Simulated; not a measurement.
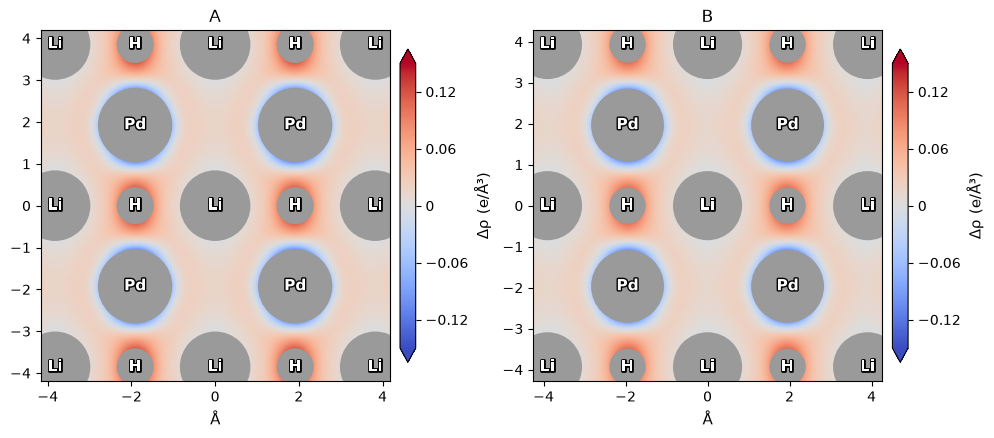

LiHPd: deformation density on the (110) plane of the conventional cell at two volumes, with the same fractional coordinates and one colour scale. Grey discs cover the cores. Panel A has 94 % of the volume of panel B.

Space group P4/mmm. The cell comes from a database of computed structures, not from a measurement.

Computed with DFT PBE, scalar-relativistic, plane waves, PAW.

### What changes between the database cell and the scaled one?

From B to A, Li–Pd goes from 2.77 to 2.71 Å, and Δρ at its midpoint stays at +0.02 e/Å³. The pressure is 2.3 GPa in B and 9.6 GPa in A. Bader charges in B: Li +0.84, H −0.21 and Pd −0.62 e; in A: Li +0.83, H −0.20 and Pd −0.63 e. The rearranged charge is 0.16 e an atom in B and 0.16 e in A.

Run times: 35 s (base cell) and 35 s (scaled cell), on 1 thread of Arm Neoverse N1 (shared host).
